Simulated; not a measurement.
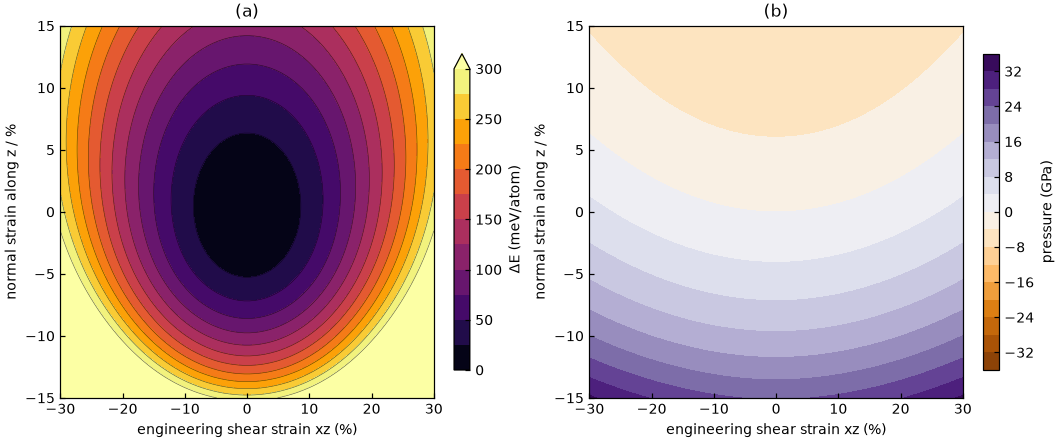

CdS2 (Pa-3, No. 205; 12 atoms in the cell). The energy is mapped over two homogeneous strains (x, y and z along the cube axes). First axis: engineering shear strain xz. Second axis: normal strain along z. Nothing is relaxed (fractional coordinates fixed). Grid: 7 × 7 points; 28 points were computed and 21 follow by symmetry. Points are written as (first, second). Energies: meV/atom, counted from the lowest grid point. The band gap closes in part of the range. Level of theory: DFT LDA, scalar-relativistic, plane waves, PAW. Settings: cutoff 420 eV, k-mesh 6×6×6, gaussian smearing 0.05 eV, no spin polarisation.

Panel (a) is the energy; panel (b) is the computed pressure, in GPa.

Drawn: filled contours, one colour for all values above the top of the scale. Between grid points the surface is interpolated.

How does the pressure vary over the map, and what is it at the lowest grid point?

It runs from −7.3 GPa at (0 %, 15 %) to 32.6 GPa at (−30 %, −15 %). At the lowest grid point, (0 %, 0 %), it is 0.0 GPa.

```tsv
normal strain along z ↓, engineering shear strain xz →	−30	−20	−10	0	10	20	30
15	−4.2	−5.9	−7.0	−7.3	−7.0	−5.9	−4.2
10	−2.1	−4.1	−5.4	−5.8	−5.4	−4.1	−2.1
5	0.9	−1.5	−3.0	−3.5	−3.0	−1.5	0.9
0	5.2	2.3	0.6	0.0	0.6	2.3	5.2
−5	11.3	7.8	5.8	5.1	5.8	7.8	11.3
−10	20.0	15.9	13.5	12.6	13.5	15.9	20.0
−15	32.6	27.8	24.7	23.7	24.7	27.8	32.6
```

Run time: the run behind this (12 atoms in its input) took 9.1 min on 4 threads of Arm Neoverse V2. Command: `dft run input.yaml --threads 4 --pin off --max-ram 8192MiB --backend cpu --events-out ev --progress --plain --runs-dir out`. The host was shared, so the time is rough. The program was a development build.
